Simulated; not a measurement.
Here is a crystal structure:

```xyz
9
Lattice="2.8507 0.0000 0.0000 -1.4254 2.4688 0.0000 0.0000 0.0000 14.8291" Properties=species:S:1:pos:R:3 pbc="T T T"
Mo    0.0000    1.6459   13.4831
Mo    0.0000    0.0000   11.2321
N     0.0000    0.0000    0.0000
Mo    0.0000    0.0000    3.5970
Mo    1.4254    0.8229    1.3460
N     1.4254    0.8229    4.9430
Mo    1.4254    0.8229    8.5400
Mo    0.0000    1.6459    6.2891
N     0.0000    1.6459    9.8861
```

### Describe what this structure looks like.

The formula is Mo2N. Space group R-3m (No. 166), lattice rhombohedral (trigonal R). It has 9 atoms to the cell (6 Mo, 3 N).

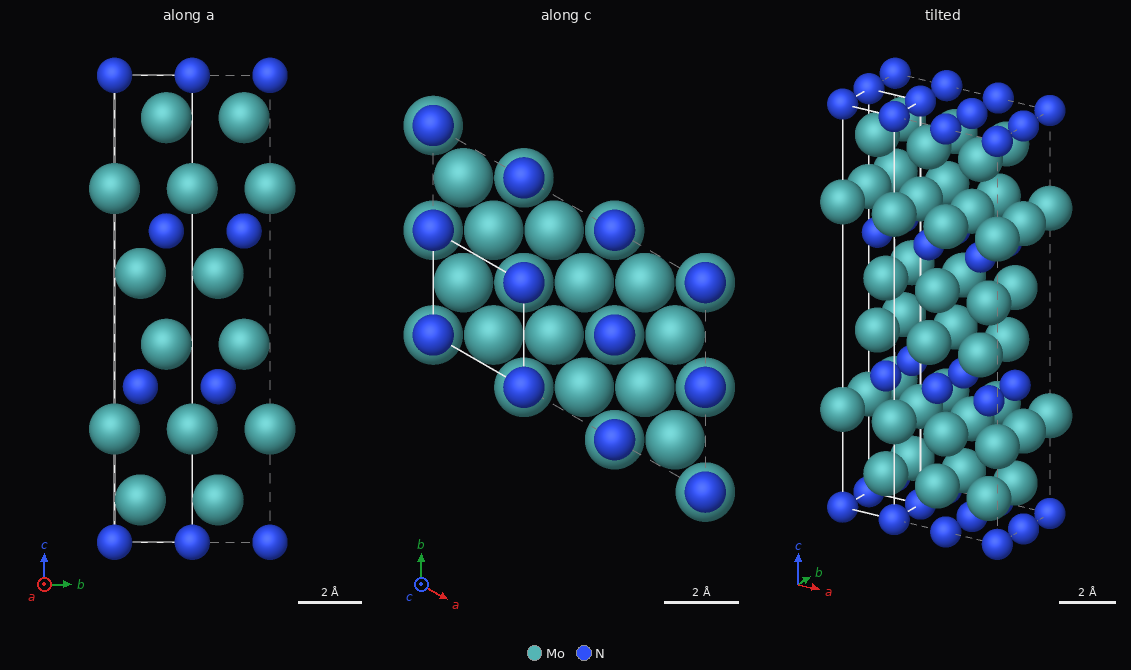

Drawn in the spheres-only manner and seen along the a axis, along the c axis and slightly off an axis. The drawing covers 3×2×1 cells, and the solid lines enclose one conventional unit cell.

The starting point was a structure listed in the Materials Project. It was relaxed at fixed volume with DFT r2SCAN, scalar-relativistic, plane waves, PAW.

At this level of theory the cell isn't at rest (compressed, at 11 GPa), so its distances can differ from those at equilibrium, the more so the softer the solid.

A run of the r2SCAN fixed-volume relaxation behind this (3 atoms in its input) took 2.7 min on one thread of Intel Xeon Platinum 8259CL (Skylake/Cascade Lake), with a peak memory of 0.88 GiB. The host was shared, so the time is rough. The program was a development build.
